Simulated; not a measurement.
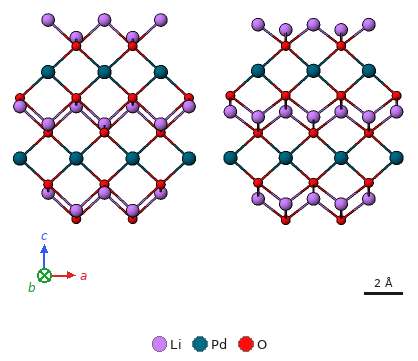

Two geometries of a crystal of Li2PdO2 (set up in Immm) (coarse preliminary run), drawn at one scale. One is the start of a relaxation, the other its converged end. The picture is a ball-and-stick view of the atoms within 5.8 Å of the atom that moves most (axes of the conventional cell (2 times the calculation's cell)), seen along the b axis. Lengths and directions refer to the drawn axes.

The calculation used DFT PBE, scalar-relativistic, plane waves, PAW. Settings: plane-wave cutoff 420 eV; k-point mesh 8 × 8 × 8; occupations gaussian; smearing width 0.1 eV; no spin polarisation; cell and atoms relaxed; force threshold 0.05 eV/Å; at most 80 steps.

### Which geometry has the lower energy?

The left one is the relaxed one. Over 4 accepted moves (5 points after the start) the energy falls by 88.6 meV per atom. The largest force component goes from 1.2 to 0.011 eV/Å. Pressure: 9.03 GPa at the start and −0.12 GPa at the end. At 1 point the geometry stayed and the basis and grid were re-selected for the new cell (energy shift of 0.9 meV per atom at most each time). The largest moves relative to the cell, 0.33 Å, are those of Li atoms. By element the largest moves are Li 0.33 Å, O 0.07 Å. Pd stays in place. The drawn cell changes as follows: a 2.975 → 3.025 Å (+1.7 %), b 3.740 → 3.789 Å (+1.3 %), c 9.354 → 9.287 Å (−0.7 %); the volume changes by +2.3 %. Near-neighbour distances that change, for instance: Li–Pd 2.479 → 2.795 Å, Li–Li 2.406 → 2.603 Å, Li–O 1.875 → 2.062 Å, Li–O 2.059 → 1.948 Å. Among the angles between lasting bonds that change: O–Li–O 130.6° → 153.0°, Li–O–Li 130.6° → 153.0°, O–Li–O 105.0° → 94.4°. The space group stays Immm (No. 71). The run took of the order of 30 core-seconds on a shared host.
